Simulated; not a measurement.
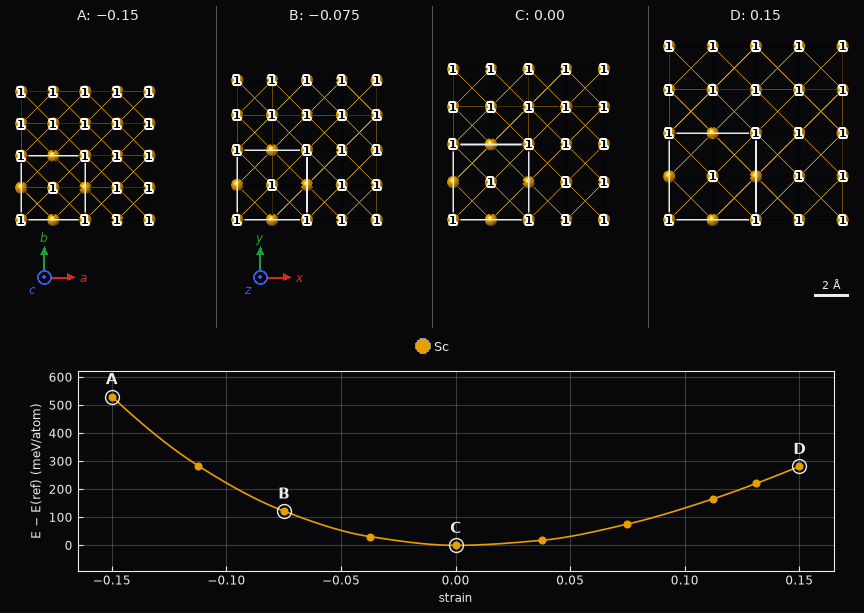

Crystalline Sc (Fm-3m): the cell is strained equally along x and y, with the atoms kept at their fractional coordinates. x, y and z are the Cartesian axes of the input. The lettered frames are marked on the plot. Style: ball-and-stick. Shown: the conventional cell (4 times the calculation's cell), repeated 2 × 2 × 1 with one cell outlined, along the c axis. Lengths and directions refer to the drawn axes.

Level of theory: DFT PBEsol, scalar-relativistic, plane waves, PAW. (plane-wave cutoff 420 eV; k-point mesh 18 × 18 × 18; occupations gaussian; smearing width 0.15 eV; no spin polarisation). Energies (free energies at the smearing named) are counted from the cell as listed in its source, which wasn't relaxed.

Question: Describe the profile.

Answer: Of the computed points the lowest is at the strain 0.00, 0 meV/atom. At the ends of the scan the energy is 531 meV/atom (−0.15) and 282 meV/atom (0.15). The distortion takes the space group from Fm-3m to I4/mmm. At the strain −0.15 the cell of the drawing goes a 4.541 → 3.860 Å, b 4.541 → 3.860 Å.

Time and hardware: 10 of the runs behind this (PBEsol single point) took 3.6 to 5.7 s of wall time each (median 5 s), on one thread of Arm Neoverse V1 or Arm Neoverse V2. The hosts were shared, so the times are rough. The program was a development build.
